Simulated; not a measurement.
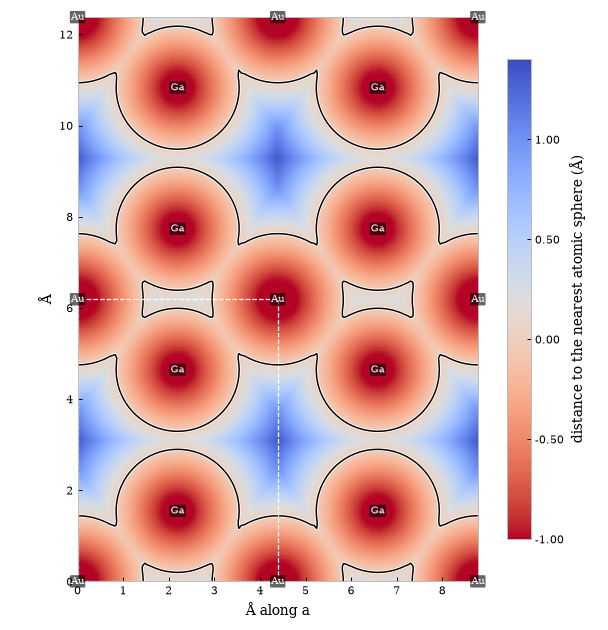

Map of the distance to the nearest atomic sphere in Ga₂Au, computed on the section y = 0.000 (parallel to a and c; the dashed line is one cell). The black line marks the spheres' surfaces; positive values are empty space; unlabelled circles belong to atoms above or below the section.

The atoms' radii are metallic radii: Ga 1.35 Å, Au 1.44 Å.

The cell is taken from the end point of a relaxation with DFT PBE, scalar-relativistic, plane waves, PAW.

```
CELL_PARAMETERS angstrom
4.39005 0.00000 0.00000
0.00000 4.39005 0.00000
0.00000 0.00000 6.18839
ATOMIC_POSITIONS crystal
Ga 0.00000 0.50000 0.75000
Ga 0.50000 0.00000 0.75000
Au 0.00000 0.00000 0.00000
Ga 0.50000 0.00000 0.25000
Ga 0.00000 0.50000 0.25000
Au 0.50000 0.50000 0.50000
```

Where is the largest hole in this section, and how large is it?

At 0.000, 0.000, 0.500 (fractional), where the distance reaches 1.34 Å; it is enclosed by 8 Ga (then 6 Au) in a cubic arrangement. It is the largest hole of the crystal.

How much of the crystal lies outside the spheres?

About 45 % of the cell's volume, and 35 % of this section's area.

What can pass through?

The largest sphere that fits anywhere has a diameter of 2.67 Å; the largest that can travel through the crystal, about 0.5 Å.

Time and hardware: the PBE cell relaxation behind this (6 atoms in its input) took 70 s on one thread (processor not recorded). The program was a development build.
